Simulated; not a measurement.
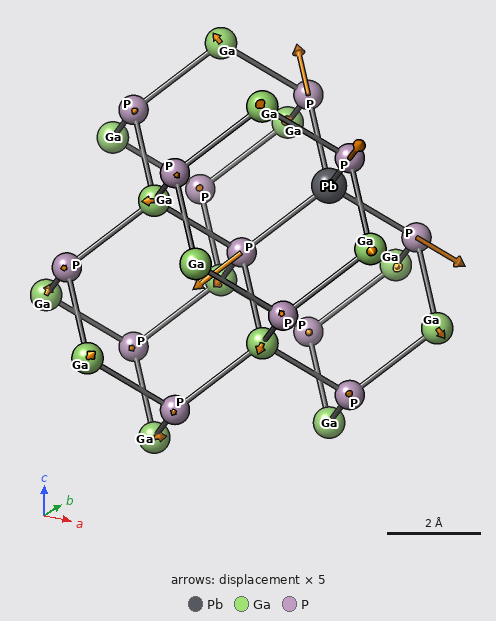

This is a relaxation of a defect cell of composition Ga$_{15}$P$_{16}$Pb. The starting structure is drawn; orange arrows show the displacements, 5 times their true length.

The picture is a ball-and-stick view of the atoms within 5.0 Å of the atom that moves most (axes of the conventional cell (2 times the calculation's cell) (origin shifted)), seen from a free direction. Lengths and directions refer to the drawn axes.

Theory: DFT PBE, scalar-relativistic, plane waves, PAW. Settings: plane-wave cutoff 420 eV; k-point mesh 2 × 2 × 2; occupations gaussian; smearing width 0.02 eV; mesh shifted by (0.5, 0.5, 0.5); collinear spin; atoms relaxed in a fixed cell; force threshold 0.03 eV/Å; at most 40 steps.

Which element moves most?

Answer. Phosphorus: up to 0.27 Å, against 0.06 Å for gallium.

What happened in the run?

Answer. The energy falls by 1.422 eV per cell of the calculation in 3 geometry steps. Largest force component: 1.7 eV/Å at the start, 0.0091 eV/Å at the end. The largest moves, 0.27 Å, are those of P atoms. By element the largest moves are P 0.27 Å, Ga 0.06 Å. Pb stays in place. The cell stays as it was. Some distances before and after: P–Pb 2.384 → 2.655 Å, Ga–P 2.384 → 2.354 Å. Among the angles between lasting bonds that change: P–Ga–P 109.5° → 103.5°, Pb–P–Ga 109.5° → 104.1°, Ga–P–Ga 109.5° → 114.3°.

Timing: the PBE relaxation behind this (32 atoms in its input) needed 76 s of wall time on 8 threads of Arm Neoverse V1, with a peak memory of 2.5 GiB. Launch command: `dft run input.yaml --threads 8 --pin off --max-ram 16384MiB --backend cpu --events-out ev --progress --plain --runs-dir out`. The host was shared, so the time is rough. The program was a development build.
